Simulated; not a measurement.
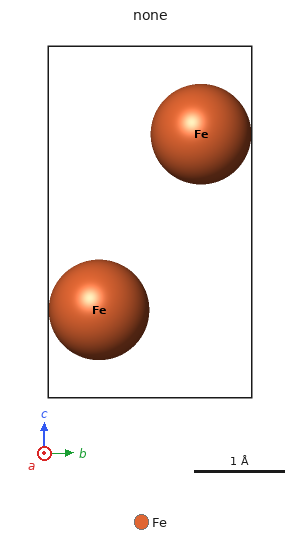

A crystal of Fe (set up in P-1), relaxed (cell and atoms) with several dispersion corrections. The picture shows the result with none. Style: ball-and-stick. Shown: the cell of the calculation, along the a axis.

Computed with an electronic-structure code: PBEsol, built-in PAW. (plane-wave cutoff 420 eV; k-point mesh 12 × 11 × 6; occupations fermi-dirac; smearing width 0.05 eV; collinear spin; cell and atoms relaxed; force threshold 0.01 eV/Å)

```csv
dispersion correction,volume (Å³/atom),a (Å),b (Å),c (Å)
none,10.835,2.414,2.419,3.934
D3(BJ),?,?,?,?
D4,10.694,2.404,2.408,3.917
D3(BJ)-ATM,10.635,2.399,2.403,3.910
```

Question: One row is withheld. What does the calculation give there?

Answer: With D3(BJ) the volume is the smallest of the series, below D3(BJ)-ATM (10.635). The calculation gives 10.581 Å³/atom (a = 2.396 Å, b = 2.399 Å, c = 3.904 Å). In order of volume: D3(BJ) < D3(BJ)-ATM < D4 < none; the spread is 2.4 %.

Each member starts from this one structure; whether another phase lies lower wasn't checked.

Limits of the set-up: only the magnetic order of this start and cell was tried (total moment 4.2 μB per cell).

Time and hardware: 4 timed runs behind this (inputs of 2 atoms) took 5.7 to 7 min of wall time each, on 2 threads of Intel Xeon at 2.5 GHz (Skylake/Cascade Lake). Of these: PBEsol+D4 cell relaxation, 5.7 min; PBEsol cell relaxation, 7 min. The times give a sense of scale, and aren't a controlled comparison. The hosts were shared with other jobs. The program was a development build.
